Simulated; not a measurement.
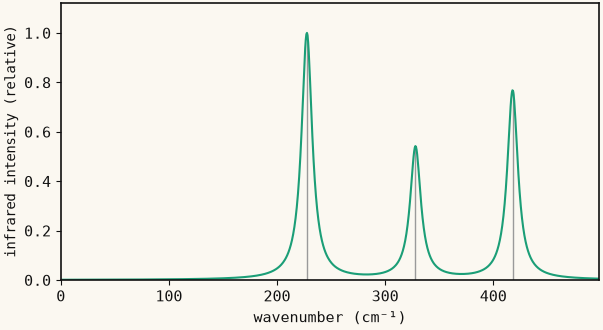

Plotted: infrared spectrum of the zone-centre phonons for TiO₂, space group I4_1/amd (No. 141). Lines are broadened by Lorentzians of 12 cm⁻¹ full width; the spectrum is scaled to its strongest line. These are zero-field (TO) frequencies; inactive modes don't show.

Starting cell:
```xyz
6
Lattice="-1.8848 1.8848 4.7767 1.8848 -1.8848 4.7767 1.8848 1.8848 -4.7767" Properties=species:S:1:pos:R:3 pbc="T T T"
Ti    0.0000    0.0000    0.0000
Ti    0.0000    1.8848    2.3884
O     0.0000    0.0000    1.9824
O     0.0000    1.8848    4.3708
O     0.0000    1.8848    0.4060
O     0.0000    0.0000    7.5711
```

Method: perturbation theory at the zone centre of a relaxed insulator, optical modes (intensities summed over a level), dielectric tensors and Born charges, a negative frequency is imaginary, spin-unpolarised plane waves. Level: PBEsol.

| setting | value |
| --- | --- |
| periodic directions | 3 |
| potentials | PAW |
| wave cutoff | 420 eV |
| k mesh | 8×8×8 |

Q: Which are the strongest infrared lines?

A: The strongest infrared line is at 227.6 cm⁻¹, followed by 417.9 (77 % of it) and 328.0 (54 % of it).

Limits of the calculation: empty bands loosely converged; reference bands not vouched for.
